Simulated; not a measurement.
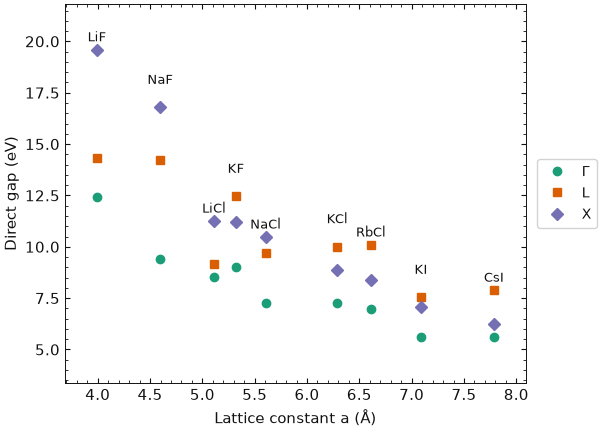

Direct gap at each named k point, for nine rocksalt crystals against the lattice constant, each in a cell relaxed with r2SCAN. All by the program with PBE0, without spin-orbit coupling, no moments; potentials: built-in PAW set.

### Does the value at Γ follow the lattice constant?

Closely: it falls by about 1.6 eV per Å (correlation −0.93). More than one element changes from compound to compound, so size isn't the only cause. The lowest value is 5.59 eV (CsI) and the highest 12.43 eV (LiF).

| compound | a (Å) | k mesh | Γ (eV) | L (eV) | X (eV) |
| --- | --- | --- | --- | --- | --- |
| LiF | 3.990 | 8×8×8 | 12.43 | 14.32 | 19.60 |
| NaF | 4.594 | 6×6×6 | 9.40 | 14.24 | 16.78 |
| LiCl | 5.112 | 6×6×6 | 8.51 | 9.15 | 11.26 |
| KF | 5.318 | 6×6×6 | 9.04 | 12.45 | 11.19 |
| NaCl | 5.605 | 6×6×6 | 7.28 | 9.69 | 10.48 |
| KCl | 6.290 | 6×6×6 | 7.24 | 10.00 | 8.89 |
| RbCl | 6.611 | 4×4×4 | 6.99 | 10.09 | 8.38 |
| KI | 7.089 | 4×4×4 | 5.63 | 7.54 | 7.05 |
| CsI | 7.786 | 4×4×4 | 5.59 | 7.89 | 6.25 |

The PAW data sets were made with another functional. Spin-orbit coupling is left out, which matters for Cs and I. LiF, NaF, LiCl, KF, NaCl, RbCl, KI and CsI: the k mesh is thin for exact exchange. The usual form of CsI is CsCl-type.

Timing: 9 timed runs behind this (PBE0 single point; inputs of 2 atoms) needed 15 to 65 s of wall time each (median 26 s), on 2 threads of Arm Neoverse N1 or Intel Xeon 6975P-C (Granite Rapids), where recorded. Some hosts were shared, so the times are rough. The program was a development build.
